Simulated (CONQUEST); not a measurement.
# AgO: geometry relaxation (part 2 of 3)

Continued. System: AgO (4 atoms in the cell). Method: Kohn-Sham DFT of a periodic cell, PBE with D2, PseudoDojo NC PBE, no spin polarisation (CONQUEST 1.3); 5×5×3 k-mesh, fermi-dirac of 0.1 eV. The structure derives from an entry of the Crystallography Open Database. It belongs to a series of runs on one base structure; here: atoms moved at random by about 0.02 A.

Geometry of the input (Å; fractional positions):
```
3.4054  0.0000  0.0000
0.0000  3.4054  0.0000
0.0000  0.0000  4.8160
Ag 0.4950  0.5044  0.4998
Ag 0.9950  0.0044  0.9998
O  0.4976  0.9988  0.7488
O  0.9976  0.4988  0.2488
```

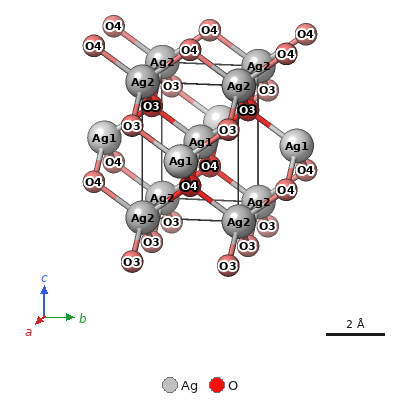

The structure as given in the input (ball-and-stick view of the cell of the calculation, seen slightly off an axis; neighbours outside the cell are drawn fainter; atoms are numbered from 1 in the order of the input).

The program's output, continued:
```
          Harris-Foulkes Energy            :      -342.902205941335524 Ha
          Free Energy (E-TS)               :      -342.907080899156824 Ha
          Harris-Foulkes Energy            :      -342.902151682183444 Ha
          Free Energy (E-TS)               :      -342.907054546066036 Ha
          Harris-Foulkes Energy            :      -342.902169618361938 Ha
          Free Energy (E-TS)               :      -342.907049155077232 Ha
          Harris-Foulkes Energy            :      -342.902155195072396 Ha
          Free Energy (E-TS)               :      -342.907044845347855 Ha
          Harris-Foulkes Energy            :      -342.902156465703854 Ha
          Free Energy (E-TS)               :      -342.907045762665689 Ha
          Harris-Foulkes Energy            :      -342.902156069889770 Ha
          Free Energy (E-TS)               :      -342.907045322448482 Ha
          Harris-Foulkes Energy            :      -342.902155979584904 Ha
          Free Energy (E-TS)               :      -342.907045283703440 Ha
          Harris-Foulkes Energy            :      -342.902156019443566 Ha
          Free Energy (E-TS)               :      -342.907045348149893 Ha
      PulayMixSC: Reached SCF tolerance of  0.82318E-07 after      8 iterations
      | Number of electrons      =        50.000016
      | GS Energy as E-(1/2)TS   =      -342.904600683796730 Ha
      | Free Energy as E-TS      =      -342.907045348149893 Ha
      |* Harris-Foulkes energy   =      -342.902156019443566 Ha
      |* DFT total energy        =      -342.902156019384279 Ha

      force: Forces on atoms (Ha/a0)
      force:  Atom   X              Y              Z
      force:     1   0.0004086138  -0.0002127308  -0.0005508869
      force:     2   0.0004086094  -0.0002127261  -0.0005513310
      force:     3   0.0004139923  -0.0000093141   0.0004025146
      force:     4   0.0004139921  -0.0000093091   0.0004022949

      force: Maximum force :        0.00055133(Ha/a0) on atom         2 in z direction
      force: Force Residual:        0.00065167 Ha/a0
      force: Total stress:         -0.58040671    -1.26551660    -0.91428382 GPa
      force: Average pressure:      0.92006904 GPa

      get_E_and_F: Change in energy during last step of electronic optimisation: -0.39859E-07

      safemin_full: exit after    4 iterations with enthalpy     -342.8882084248 Ha

      Simulation cell dimensions:     6.6187 a0 x     6.6228 a0 x     9.3614 a0

      Atomic coordinates (a0)
         Atom         X         Y         Z  Species
            1    3.2917    3.3186    4.6789        1
            2    6.6011    0.0072    9.3596        1
            3    3.2968    0.0042    7.0029        2
            4    6.6062    3.3156    2.3222        2

    GeomOpt - Iter:    2 MaxF:   0.00055133 Ha/a0 H:    -342.88820842 Ha MaxS:   0.41959329 GPa/
    Force Residual:              0.00065167 Ha/a0
    Maximum force:               0.00055133 Ha/a0
    Force tolerance:             0.00100000 Ha/a0
    Maximum stress:              0.41959329 GPa
    Stress tolerance:            0.20000000 GPa
    Change in stress:           -0.34149773 GPa
    Enthalpy change:            -0.00005528 Ha
    Enthalpy tolerance:          0.00001000 Ha

      safemin_full: seeking bracketing triplet of points

          Harris-Foulkes Energy            :      -342.902158752490379 Ha
          Free Energy (E-TS)               :      -342.907045351392753 Ha
          Harris-Foulkes Energy            :      -342.902163502192195 Ha
          Free Energy (E-TS)               :      -342.907044313361723 Ha
          Harris-Foulkes Energy            :      -342.902158880076286 Ha
          Free Energy (E-TS)               :      -342.907044414550910 Ha
          Harris-Foulkes Energy            :      -342.902160256280865 Ha
          Free Energy (E-TS)               :      -342.907044000409371 Ha
          Harris-Foulkes Energy            :      -342.902159951542615 Ha
          Free Energy (E-TS)               :      -342.907043753102016 Ha
          Harris-Foulkes Energy            :      -342.902160156560853 Ha
          Free Energy (E-TS)               :      -342.907043977244257 Ha
      PulayMixSC: Reached SCF tolerance of  0.96831E-07 after      6 iterations
      | Number of electrons      =        50.000015
      | GS Energy as E-(1/2)TS   =      -342.904602066902555 Ha
      | Free Energy as E-TS      =      -342.907043977244257 Ha
      |* Harris-Foulkes energy   =      -342.902160156560853 Ha
      |* DFT total energy        =      -342.902160156411696 Ha
      get_E_and_F: Change in energy during last step of electronic optimisation: -0.20502E-06
          Harris-Foulkes Energy            :      -342.902147850187021 Ha
          Free Energy (E-TS)               :      -342.907029476946263 Ha
          Harris-Foulkes Energy            :      -342.902153086483167 Ha
          Free Energy (E-TS)               :      -342.907028717484138 Ha
          Harris-Foulkes Energy            :      -342.902148309768620 Ha
          Free Energy (E-TS)               :      -342.907028644396519 Ha
          Harris-Foulkes Energy            :      -342.902149195370839 Ha
          Free Energy (E-TS)               :      -342.907028370782712 Ha
          Harris-Foulkes Energy            :      -342.902149306990339 Ha
          Free Energy (E-TS)               :      -342.907027910886598 Ha
          Harris-Foulkes Energy            :      -342.902149433212344 Ha
          Free Energy (E-TS)               :      -342.907028040869591 Ha
          Harris-Foulkes Energy            :      -342.902149467332265 Ha
          Free Energy (E-TS)               :      -342.907028120586176 Ha
          Harris-Foulkes Energy            :      -342.902149703072723 Ha
          Free Energy (E-TS)               :      -342.907028338164992 Ha
      PulayMixSC: Reached SCF tolerance of  0.55916E-07 after      8 iterations
      | Number of electrons      =        50.000015
      | GS Energy as E-(1/2)TS   =      -342.904589020618857 Ha
      | Free Energy as E-TS      =      -342.907028338164992 Ha
      |* Harris-Foulkes energy   =      -342.902149703072723 Ha
      |* DFT total energy        =      -342.902149703063060 Ha
      get_E_and_F: Change in energy during last step of electronic optimisation: -0.23574E-06
          Harris-Foulkes Energy            :      -342.902083619785174 Ha
          Free Energy (E-TS)               :      -342.906959425436753 Ha
          Harris-Foulkes Energy            :      -342.902092641169190 Ha
          Free Energy (E-TS)               :      -342.906955540316119 Ha
          Harris-Foulkes Energy            :      -342.902081517800013 Ha
          Free Energy (E-TS)               :      -342.906954109669016 Ha
          Harris-Foulkes Energy            :      -342.902084851007658 Ha
          Free Energy (E-TS)               :      -342.906953853760740 Ha
          Harris-Foulkes Energy            :      -342.902084787694093 Ha
          Free Energy (E-TS)               :      -342.906953778661318 Ha
          Harris-Foulkes Energy            :      -342.902084561114748 Ha
          Free Energy (E-TS)               :      -342.906953694173353 Ha
          Harris-Foulkes Energy            :      -342.902085011622717 Ha
          Free Energy (E-TS)               :      -342.906954113268171 Ha
          Harris-Foulkes Energy            :      -342.902085219711864 Ha
          Free Energy (E-TS)               :      -342.906954311315474 Ha
      PulayMixSC: Reached SCF tolerance of  0.31596E-07 after      8 iterations
      | Number of electrons      =        50.000017
      | GS Energy as E-(1/2)TS   =      -342.904519765513669 Ha
      | Free Energy as E-TS      =      -342.906954311315474 Ha
      |* Harris-Foulkes energy   =      -342.902085219711864 Ha
      |* DFT total energy        =      -342.902085219714877 Ha
      get_E_and_F: Change in energy during last step of electronic optimisation: -0.20809E-06

      safemin_full: Interpolating minimum

          Harris-Foulkes Energy            :      -342.902166955630321 Ha
          Free Energy (E-TS)               :      -342.907039935309854 Ha
          Harris-Foulkes Energy            :      -342.902148758137059 Ha
          Free Energy (E-TS)               :      -342.907035782590128 Ha
          Harris-Foulkes Energy            :      -342.902157875402168 Ha
          Free Energy (E-TS)               :      -342.907033925513531 Ha
          Harris-Foulkes Energy            :      -342.902153456994085 Ha
          Free Energy (E-TS)               :      -342.907033490976517 Ha
          Harris-Foulkes Energy            :      -342.902153561716830 Ha
          Free Energy (E-TS)               :      -342.907033559437536 Ha
          Harris-Foulkes Energy            :      -342.902153428977499 Ha
          Free Energy (E-TS)               :      -342.907033300760872 Ha
          Harris-Foulkes Energy            :      -342.902153641968084 Ha
          Free Energy (E-TS)               :      -342.907033543600789 Ha
          Harris-Foulkes Energy            :      -342.902153670443568 Ha
          Free Energy (E-TS)               :      -342.907033577823881 Ha
      PulayMixSC: Reached SCF tolerance of  0.32380E-07 after      8 iterations
      | Number of electrons      =        50.000015
      | GS Energy as E-(1/2)TS   =      -342.904593624133724 Ha
      | Free Energy as E-TS      =      -342.907033577823881 Ha
      |* Harris-Foulkes energy   =      -342.902153670443568 Ha
      |* DFT total energy        =      -342.902153670431971 Ha

      force: Forces on atoms (Ha/a0)
      force:  Atom   X              Y              Z
      force:     1   0.0005856225  -0.0002710985   0.0002022999
      force:     2   0.0005856143  -0.0002710956   0.0002029197
      force:     3  -0.0002527978   0.0001987108  -0.0003238902
      force:     4  -0.0002527814   0.0001987111  -0.0003236496

      force: Maximum force :        0.00058562(Ha/a0) on atom         1 in x direction
      force: Force Residual:        0.00057694 Ha/a0
      force: Total stress:         -1.18964454    -1.13173976    -1.13028363 GPa
      force: Average pressure:      1.15055597 GPa

      get_E_and_F: Change in energy during last step of electronic optimisation: -0.28475E-07

      safemin_full: exit after    4 iterations with enthalpy     -342.8882307786 Ha

      Simulation cell dimensions:     6.6090 a0 x     6.6247 a0 x     9.3558 a0

      Atomic coordinates (a0)
         Atom         X         Y         Z  Species
            1    3.2920    3.3181    4.6690        1
            2    6.5965    0.0058    9.3469        1
            3    3.3006    0.0008    7.0031        2
            4    6.6051    3.3131    2.3252        2

    GeomOpt - Iter:    3 MaxF:   0.00058562 Ha/a0 H:    -342.88823078 Ha MaxS:   0.18964454 GPa/
    Force Residual:              0.00057694 Ha/a0
    Maximum force:               0.00058562 Ha/a0
    Force tolerance:             0.00100000 Ha/a0
    Maximum stress:              0.18964454 GPa
    Stress tolerance:            0.20000000 GPa
    Change in stress:           -0.18753065 GPa
    Enthalpy change:            -0.00002235 Ha
    Enthalpy tolerance:          0.00001000 Ha

      safemin_full: seeking bracketing triplet of points

          Harris-Foulkes Energy            :      -342.902170752569361 Ha
          Free Energy (E-TS)               :      -342.907050965144094 Ha
          Harris-Foulkes Energy            :      -342.902167207837522 Ha
          Free Energy (E-TS)               :      -342.907049993430235 Ha
          Harris-Foulkes Energy            :      -342.902170192042490 Ha
          Free Energy (E-TS)               :      -342.907050172203299 Ha
          Harris-Foulkes Energy            :      -342.902168047595637 Ha
          Free Energy (E-TS)               :      -342.907049576779855 Ha
          Harris-Foulkes Energy            :      -342.902168039530295 Ha
          Free Energy (E-TS)               :      -342.907049592615806 Ha
          Harris-Foulkes Energy            :      -342.902168253532466 Ha
          Free Energy (E-TS)               :      -342.907049752657201 Ha
          Harris-Foulkes Energy            :      -342.902168470008689 Ha
          Free Energy (E-TS)               :      -342.907049961040457 Ha
          Harris-Foulkes Energy            :      -342.902168413421521 Ha
          Free Energy (E-TS)               :      -342.907049912611058 Ha
      PulayMixSC: Reached SCF tolerance of  0.12484E-07 after      8 iterations
      | Number of electrons      =        50.000014
      | GS Energy as E-(1/2)TS   =      -342.904609163016289 Ha
      | Free Energy as E-TS      =      -342.907049912611058 Ha
      |* Harris-Foulkes energy   =      -342.902168413421521 Ha
      |* DFT total energy        =      -342.902168413420952 Ha
      get_E_and_F: Change in energy during last step of electronic optimisation:  0.56587E-07
          Harris-Foulkes Energy            :      -342.902180179038282 Ha
          Free Energy (E-TS)               :      -342.907062352386504 Ha
          Harris-Foulkes Energy            :      -342.902176638139679 Ha
          Free Energy (E-TS)               :      -342.907061317084128 Ha
          Harris-Foulkes Energy            :      -342.902179478215260 Ha
          Free Energy (E-TS)               :      -342.907061388937336 Ha
          Harris-Foulkes Energy            :      -342.902178227147033 Ha
          Free Energy (E-TS)               :      -342.907061670535199 Ha
          Harris-Foulkes Energy            :      -342.902177724035141 Ha
          Free Energy (E-TS)               :      -342.907061195204562 Ha
          Harris-Foulkes Energy            :      -342.902178320047426 Ha
          Free Energy (E-TS)               :      -342.907061726577695 Ha
      PulayMixSC: Reached SCF tolerance of  0.51277E-07 after      6 iterations
      | Number of electrons      =        50.000014
      | GS Energy as E-(1/2)TS   =      -342.904620023312589 Ha
      | Free Energy as E-TS      =      -342.907061726577695 Ha
      |* Harris-Foulkes energy   =      -342.902178320047426 Ha
      |* DFT total energy        =      -342.902178320024802 Ha
      get_E_and_F: Change in energy during last step of electronic optimisation: -0.59601E-06
          Harris-Foulkes Energy            :      -342.902178546343123 Ha
          Free Energy (E-TS)               :      -342.907064554263741 Ha
          Harris-Foulkes Energy            :      -342.902170853633947 Ha
          Free Energy (E-TS)               :      -342.907061696332050 Ha
          Harris-Foulkes Energy            :      -342.902176182472942 Ha
          Free Energy (E-TS)               :      -342.907061578489277 Ha
          Harris-Foulkes Energy            :      -342.902173290773987 Ha
          Free Energy (E-TS)               :      -342.907061714491363 Ha
          Harris-Foulkes Energy            :      -342.902173180310911 Ha
          Free Energy (E-TS)               :      -342.907061662303761 Ha
          Harris-Foulkes Energy            :      -342.902172668300523 Ha
          Free Energy (E-TS)               :      -342.907061075549620 Ha
          Harris-Foulkes Energy            :      -342.902172776451494 Ha
          Free Energy (E-TS)               :      -342.907061137221376 Ha
          Harris-Foulkes Energy            :      -342.902173012347419 Ha
          Free Energy (E-TS)               :      -342.907061400185626 Ha
      PulayMixSC: Reached SCF tolerance of  0.48192E-07 after      8 iterations
      | Number of electrons      =        50.000016
      | GS Energy as E-(1/2)TS   =      -342.904617206266551 Ha
      | Free Energy as E-TS      =      -342.907061400185626 Ha
      |* Harris-Foulkes energy   =      -342.902173012347419 Ha
      |* DFT total energy        =      -342.902173012320418 Ha
      get_E_and_F: Change in energy during last step of electronic optimisation: -0.23590E-06

      safemin_full: Interpolating minimum

          Harris-Foulkes Energy            :      -342.902178467045758 Ha
          Free Energy (E-TS)               :      -342.907064239097451 Ha
          Harris-Foulkes Energy            :      -342.902180877494629 Ha
          Free Energy (E-TS)               :      -342.907061943906683 Ha
          Harris-Foulkes Energy            :      -342.902175334704737 Ha
          Free Energy (E-TS)               :      -342.907061726788299 Ha
          Harris-Foulkes Energy            :      -342.902178404519702 Ha
          Free Energy (E-TS)               :      -342.907061779072876 Ha
          Harris-Foulkes Energy            :      -342.902178495911244 Ha
          Free Energy (E-TS)               :      -342.907061817998624 Ha
          Harris-Foulkes Energy            :      -342.902178426075636 Ha
          Free Energy (E-TS)               :      -342.907061861183081 Ha
          Harris-Foulkes Energy            :      -342.902178279739701 Ha
          Free Energy (E-TS)               :      -342.907061727923804 Ha
          Harris-Foulkes Energy            :      -342.902178180536566 Ha
          Free Energy (E-TS)               :      -342.907061612926725 Ha
      PulayMixSC: Reached SCF tolerance of  0.25646E-07 after      8 iterations
      | Number of electrons      =        50.000016
      | GS Energy as E-(1/2)TS   =      -342.904619896731674 Ha
      | Free Energy as E-TS      =      -342.907061612926725 Ha
      |* Harris-Foulkes energy   =      -342.902178180536566 Ha
      |* DFT total energy        =      -342.902178180534634 Ha

      force: Forces on atoms (Ha/a0)
      force:  Atom   X              Y              Z
      force:     1  -0.0001649098   0.0000469205   0.0004589689
      force:     2  -0.0001649437   0.0000468841   0.0004575518
      force:     3   0.0001360418  -0.0001221133  -0.0002826588
      force:     4   0.0001360343  -0.0001221103  -0.0002828272

      force: Maximum force :        0.00045897(Ha/a0) on atom         1 in z direction
      force: Force Residual:        0.00041998 Ha/a0
      force: Total stress:         -1.01962313    -1.11094640    -1.00131940 GPa
      force: Average pressure:      1.04396298 GPa

      get_E_and_F: Change in energy during last step of electronic optimisation:  0.99203E-07
          Harris-Foulkes Energy            :      -342.902175264546486 Ha
          Free Energy (E-TS)               :      -342.907058363459839 Ha
          Harris-Foulkes Energy            :      -342.902176188460942 Ha
          Free Energy (E-TS)               :      -342.907058247139275 Ha
          Harris-Foulkes Energy            :      -342.902174559374828 Ha
          Free Energy (E-TS)               :      -342.907057770931885 Ha
          Harris-Foulkes Energy            :      -342.902175384078362 Ha
          Free Energy (E-TS)               :      -342.907057952706225 Ha
          Harris-Foulkes Energy            :      -342.902175651551545 Ha
          Free Energy (E-TS)               :      -342.907058206472868 Ha
          Harris-Foulkes Energy            :      -342.902175119348954 Ha
          Free Energy (E-TS)               :      -342.907057705730097 Ha
          Harris-Foulkes Energy            :      -342.902175285892156 Ha
          Free Energy (E-TS)               :      -342.907057872094697 Ha
          Harris-Foulkes Energy            :      -342.902175254989459 Ha
          Free Energy (E-TS)               :      -342.907057838210505 Ha
      PulayMixSC: Reached SCF tolerance of  0.55439E-08 after      8 iterations
      | Number of electrons      =        50.000015
      | GS Energy as E-(1/2)TS   =      -342.904616546599982 Ha
      | Free Energy as E-TS      =      -342.907057838210505 Ha
      |* Harris-Foulkes energy   =      -342.902175254989459 Ha
      |* DFT total energy        =      -342.902175254988833 Ha

      force: Forces on atoms (Ha/a0)
      force:  Atom   X              Y              Z
      force:     1   0.0001192563  -0.0000983512   0.0004790255
      force:     2   0.0001193764  -0.0000984425   0.0004781745
      force:     3   0.0000598489  -0.0000535479  -0.0002916030
      force:     4   0.0000598414  -0.0000535445  -0.0002917828
```

The PBE+D2 cell relaxation behind this took 3.6 min on one thread of Intel Xeon 6975P-C (Granite Rapids). The command was `OMP_NUM_THREADS=1 Conquest`. The host was shared, so the time is rough.
